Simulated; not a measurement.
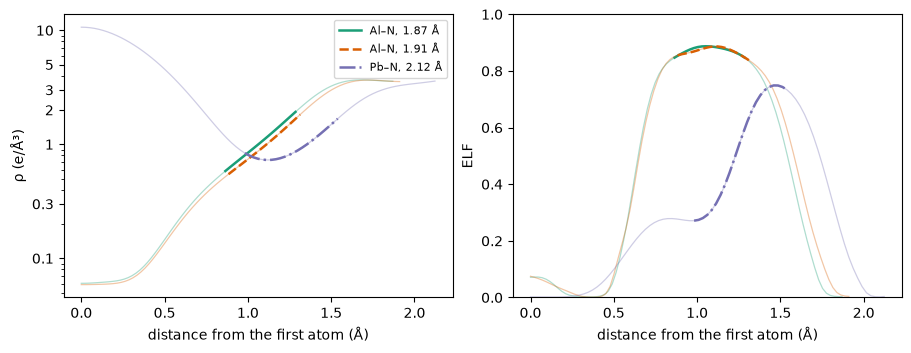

*Al₁₇PbN₁₈ (cell charge +1, with a compensating background) (cell with a defect). Valence charge density (pseudo) and electron localisation function along straight lines between neighbouring atoms. Thin, pale parts lie inside the atomic spheres.*

Method: DFT PBE, scalar-relativistic, plane waves, PAW.

In a PAW calculation such maps are meaningful between the atoms, not at the nuclei.

```
Pb Al N
1.0
     4.69531   -2.71084   -5.01802
    -4.69531   -2.71084   -5.01802
     0.00000    5.42167   -5.01802
Pb Al N
1 17 18
Direct
  0.27709 0.27709 0.94376
  0.93925 0.27762 0.28253
  0.61586 0.93925 0.94429
  0.61586 0.27762 0.60591
  0.27762 0.93925 0.28253
  0.93925 0.61586 0.94429
  0.94418 0.94418 0.61084
  0.61227 0.61227 0.27894
  0.27762 0.61586 0.60591
  0.87859 0.22107 0.88774
  0.56263 0.22379 0.22930
  0.22107 0.87859 0.88774
  0.22107 0.22107 0.54526
  0.88960 0.88960 0.22290
  0.56263 0.56263 0.89045
  0.55623 0.88960 0.55627
  0.22379 0.56263 0.22930
  0.88960 0.55623 0.55627
  0.13458 0.13458 0.80125
  0.82059 0.15171 0.14980
  0.48314 0.82059 0.81838
  0.48314 0.15171 0.48726
  0.15171 0.82059 0.14980
  0.82059 0.48314 0.81838
  0.81725 0.81725 0.48392
  0.48346 0.48346 0.15013
  0.15171 0.48314 0.48726
  0.07727 0.44686 0.11352
  0.76204 0.42948 0.42870
  0.44686 0.07727 0.11352
  0.44686 0.44686 0.74394
  0.09386 0.09386 0.42403
  0.76204 0.76204 0.09614
  0.75736 0.09386 0.76052
  0.42948 0.76204 0.42870
  0.09386 0.75736 0.76052
```

**Compare the contacts.**

Al–N (1.87 Å): ρ at the midpoint is about 0.71 e/Å³; the ELF peaks at about 0.90 between the atoms, as expected for a shared but strongly polarised pair.
Al–N (1.91 Å): the density is about 0.66 e/Å³ at the midpoint; the ELF peaks at about 0.90 between the atoms, as expected for a shared but strongly polarised pair.
Pb–N (2.12 Å): the density is about 0.75 e/Å³ at the midpoint; the ELF peaks at about 0.75 in the valence shell of N, 0.7 Å from its nucleus, and is about 0.30 at the midpoint.

The PBE relaxation behind this (36 atoms in its input) needed 15 s of wall time on 8 threads of Arm Neoverse V1, with a peak memory of 0.8 GiB. Launch command: `dft run input.yaml --threads 8 --pin off --max-ram 16384MiB --backend cpu --events-out ev --progress --plain --runs-dir out`. The host was shared with other jobs. The program was a development build.
